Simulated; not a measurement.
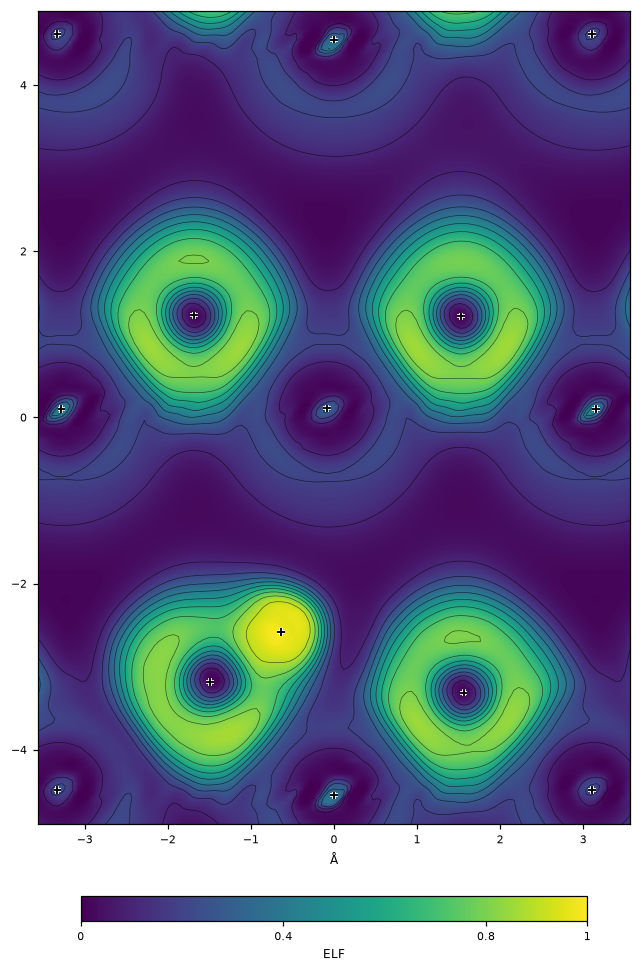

The electron localisation function on a plane through atoms (crosses mark nuclei in the plane).

These are results of DFT PBE, scalar-relativistic, plane waves, PAW, not measurements.

Candidates:
A. SiO2, a = 7.57 Å, b = 7.57 Å, c = 8.84 Å, α = 90.00°, β = 90.00°, γ = 95.14°. Space group P6₂22; a cell that goes back to a database of computed crystals (as listed there, or changed since), not necessarily the ambient phase.
B. ZrSi15C16 (cell charge −1, with a compensating background) (cell with a defect), a = 7.59 Å, b = 7.59 Å, c = 7.59 Å, α = 109.47°, β = 109.47°, γ = 109.47°. Spin-polarised.
C. Ga8HN8 (cell charge +1, with a compensating background) (cell with a defect), a = 6.43 Å, b = 6.43 Å, c = 6.43 Å, α = 60.00°, β = 60.00°, γ = 60.00°. 

**Which candidate gave the map?**

Candidate C: Ga8HN8 on the (011̄) plane of the calculation cell, which holds Ga, N and H. N–H (1.05 Å): the ELF climbs to about 1 towards the hydrogen, as it does in any bond to H; a covalent bond by its length. Ga–N (1.94 Å): the ELF peaks at about 0.85 in the valence shell of N, 0.7 Å from its nucleus, and is about 0.50 at the midpoint.

Wall times: PBE single point (36 atoms), 6.1 s; PBE relaxation (2 runs, 17 to 32 atoms), 41 to 65 s each. They ran on 4 threads of Arm Neoverse V1 or Intel Xeon 6975P-C (Granite Rapids). The times give a sense of scale, and aren't a controlled comparison. The hosts were shared, so the times are rough. The program was a development build.
